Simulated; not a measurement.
# Calculations on MgAl$_{2}$C$_{2}$

## 1. Vibrations

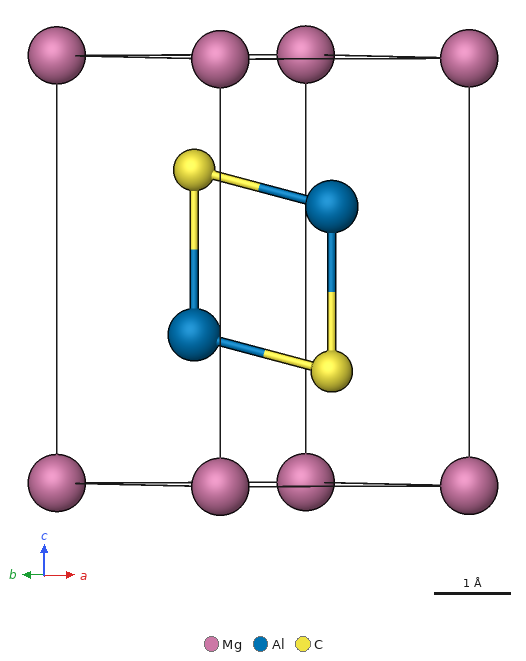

Lattice vibrations of crystalline MgAl$_{2}$C$_{2}$ relaxed at 8 GPa, space group P-3m1 (No. 164), at the zone centre. The picture is a ball-and-stick view of the cell of the calculation, seen from a free direction. Only the shorter bonds are drawn.

Computed with an electronic-structure code, DFT PBEsol, scalar-relativistic, plane waves, PAW.

The input:
```yaml
crystal:
  lattice:
    - [3.3286363973, 0.0, 0.0]
    - [-1.6643181987, 2.88268368, 0.0]
    - [0.0, 0.0, 5.6281197105]
  atoms:
    - { symbol: Mg, position: [0.0, 0.0, 0.0] }
    - { symbol: Al, position: [0.3333333333, 0.6666666667, 0.3489895599] }
    - { symbol: Al, position: [0.6666666667, 0.3333333333, 0.6510104401] }
    - { symbol: C, position: [0.3333333333, 0.6666666667, 0.7343593207] }
    - { symbol: C, position: [0.6666666667, 0.3333333333, 0.2656406793] }
basis:
  ecutwfc: 420
kpoints:
  mp_grid: { grid: [12, 12, 6] }
hamiltonian:
  xc: pbesol
scf:
  occupations: { method: fixed }
output:
  eigenvalues: true
phonons:
  method: dfpt
  dielectric: true
  rigid_motions: translations
  eigenvectors: true
```

Run as
```bash
dft run input.yaml --threads 1 --pin off --max-ram 3072MiB --backend cpu --events-out ev --progress --plain --runs-dir out
```

Frequencies are those without the non-analytic (LO–TO) term.

Q: Give the spectrum at this point.

A: The calculation's cell holds 5 atoms, so there are 12 optical modes, in 8 levels. The optical modes span 2E_u + 2E_g + 2A₂u + 2A₁g. No level is unstable.

```json
{"level": "1", "symmetry": "E_u", "frequency (cm⁻¹)": "254", "activity": "infrared-active"}
{"level": "2", "symmetry": "E_g", "frequency (cm⁻¹)": "320", "activity": "Raman-active"}
{"level": "3", "symmetry": "A₂u", "frequency (cm⁻¹)": "334", "activity": "infrared-active"}
{"level": "4", "symmetry": "A₁g", "frequency (cm⁻¹)": "412", "activity": "Raman-active"}
{"level": "5", "symmetry": "A₂u", "frequency (cm⁻¹)": "501", "activity": "infrared-active"}
{"level": "6", "symmetry": "A₁g", "frequency (cm⁻¹)": "594", "activity": "Raman-active"}
{"level": "7", "symmetry": "E_g", "frequency (cm⁻¹)": "685", "activity": "Raman-active"}
{"level": "8", "symmetry": "E_u", "frequency (cm⁻¹)": "687", "activity": "infrared-active"}
```

The modes drawn as arrows (one member of each degenerate set), 6 of the levels:

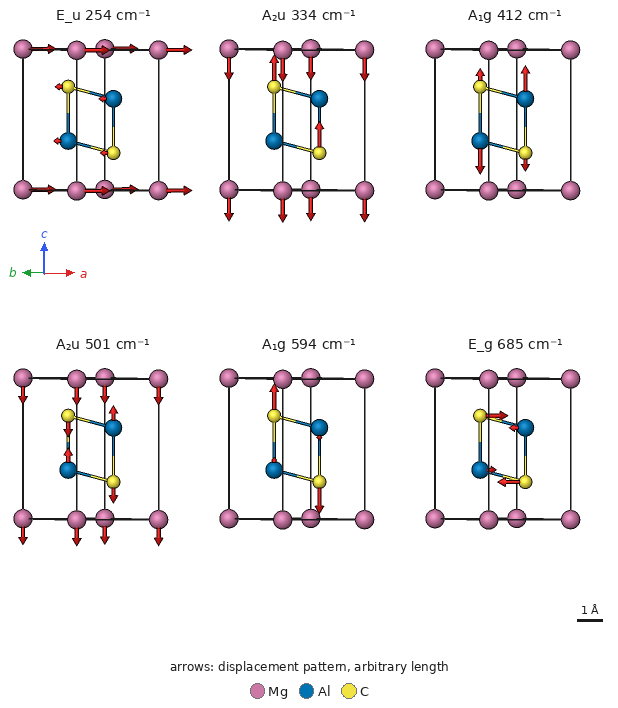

## 2. One mode

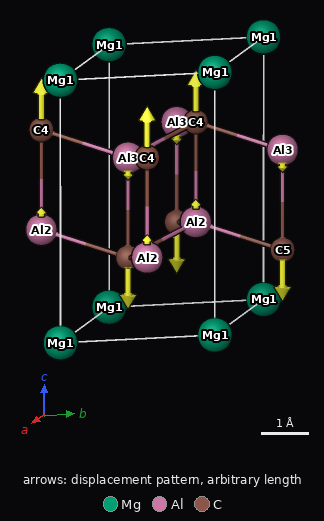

One vibrational mode of solid MgAl2C2 at the zone centre. Displacements are drawn as yellow arrows; their common scale and sign are arbitrary. The picture is a ball-and-stick view of the cell of the calculation, seen slightly off an axis. Only the shorter bonds are drawn.

Level of theory: DFT PBEsol, scalar-relativistic, plane waves, PAW.

Input file:
```yaml
crystal:
  lattice:
    - [3.3753792283, 0.0, 0.0]
    - [-1.6876896142, 2.9231641592, 0.0]
    - [0.0, 0.0, 5.7739159098]
  atoms:
    - { symbol: Mg, position: [0.0, 0.0, 0.0] }
    - { symbol: Al, position: [0.3333333333, 0.6666666667, 0.3499728163] }
    - { symbol: Al, position: [0.6666666667, 0.3333333333, 0.6500271837] }
    - { symbol: C, position: [0.3333333333, 0.6666666667, 0.7306921923] }
    - { symbol: C, position: [0.6666666667, 0.3333333333, 0.2693078077] }
basis:
  ecutwfc: 420
kpoints:
  mp_grid: { grid: [12, 12, 6] }
hamiltonian:
  xc: pbesol
scf:
  occupations: { method: fixed }
output:
  eigenvalues: true
phonons:
  method: dfpt
  dielectric: true
  rigid_motions: translations
  eigenvectors: true
```

Command:
```bash
dft run input.yaml --threads 1 --pin off --max-ram 3072MiB --backend cpu --events-out ev --progress --plain --runs-dir out
```

Frequencies are those without the non-analytic (LO–TO) term.

Q: What mode is this, and where does it lie in the spectrum?

A: This is the A₁g mode at 564 cm⁻¹, optical level 6 of 8, counted from below, Raman-active by symmetry. The Mg atoms stay at rest; all motion is along c; atoms of one kind move against one another, with no net shift of any sublattice; the kinetic energy is shared as C 88 %, Al 12 %.

## 3. Softest mode

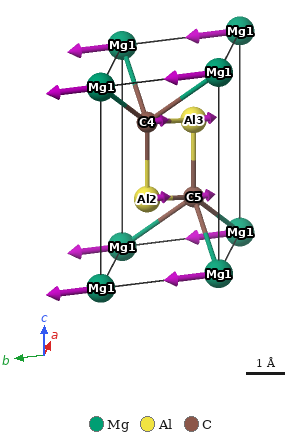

The lowest optical mode of a crystal of MgAl$_{2}$C$_{2}$ at 0.98 times its rest volume, space group P-3m1 (No. 164), at the zone centre. The purple arrows give the relative displacements of the atoms. Style: ball-and-stick. Shown: the cell of the calculation, from a free direction.

Method: DFT PBEsol, scalar-relativistic, plane waves, PAW.

Input
```yaml
crystal:
  lattice:
    - [3.3576969517, 0.0, 0.0]
    - [-1.6788484758, 2.9078508584, 0.0]
    - [0.0, 0.0, 5.7181913528]
  atoms:
    - { symbol: Mg, position: [0.0, 0.0, 0.0] }
    - { symbol: Al, position: [0.3333333333, 0.6666666667, 0.3495974488] }
    - { symbol: Al, position: [0.6666666667, 0.3333333333, 0.6504025512] }
    - { symbol: C, position: [0.3333333333, 0.6666666667, 0.7321059373] }
    - { symbol: C, position: [0.6666666667, 0.3333333333, 0.2678940627] }
basis:
  ecutwfc: 420
kpoints:
  mp_grid: { grid: [12, 12, 6] }
hamiltonian:
  xc: pbesol
scf:
  occupations: { method: fixed }
output:
  eigenvalues: true
phonons:
  method: dfpt
  dielectric: true
  rigid_motions: translations
  eigenvectors: true
```

Command:
```bash
dft run input.yaml --threads 1 --pin off --max-ram 3072MiB --backend cpu --events-out ev --progress --plain --runs-dir out
```

Frequencies are those without the non-analytic (LO–TO) term.

**Is the structure stable against all modes at this point?**

Yes: this softest mode has a real frequency, and so have all others here. That speaks for this wave vector alone: the rest of the zone isn't judged here. This is the E_u mode (doubly degenerate; one member of the set is drawn) at 6.97 THz, the lowest optical level, infrared-active by symmetry. The Mg sublattice moves against the C and Al sublattices, along b; the kinetic energy is shared as Mg 76 %, Al 16 %, C 8 %. Its infrared intensity is 11 (D/Å)²/amu for the set.

## 4. Softest mode

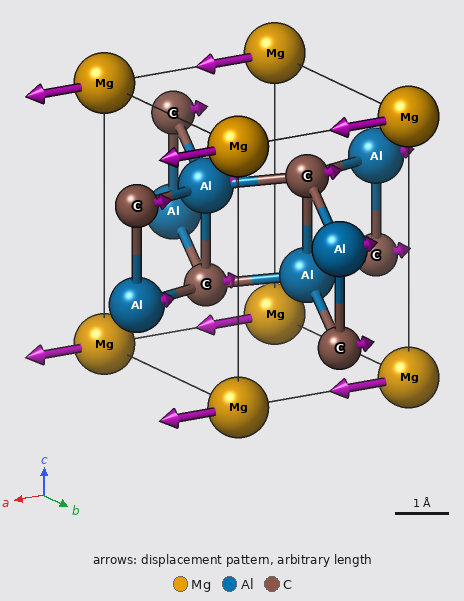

The lowest optical mode of a crystal of MgAl2C2 at 1.02 times its rest volume, space group P-3m1 (No. 164), at the zone centre. The purple arrows are the displacements of the atoms (eigenvector over the root of the mass), of arbitrary overall length and sign. Style: ball-and-stick. Shown: the cell of the calculation, from a free direction. Only the shorter bonds are drawn.

Level of theory: DFT PBEsol, scalar-relativistic, plane waves, PAW. Set-up: plane-wave cutoff 420 eV; k-point mesh 12 × 12 × 6; occupations fixed; no spin polarisation.

Frequencies are those without the non-analytic (LO–TO) term.

Is this crystal at a minimum with respect to the drawn distortion?

Yes: this softest mode has a real frequency, and so have all others here. That speaks for this wave vector alone: the rest of the zone isn't judged here. This is the E_u mode (doubly degenerate; one member of the set is drawn) at 6.20 THz, the lowest optical level, infrared-active by symmetry. The Mg sublattice moves against the C and Al sublattices, along a; the kinetic energy is shared as Mg 76 %, Al 16 %, C 8 %. Its infrared intensity is 11 (D/Å)²/amu for the set.

Cost: 4 timed runs behind this (PBEsol phonon) took 5.4 to 5.5 min of wall time each, on one thread of Arm Neoverse V1. The hosts were shared, and the program was a development build.
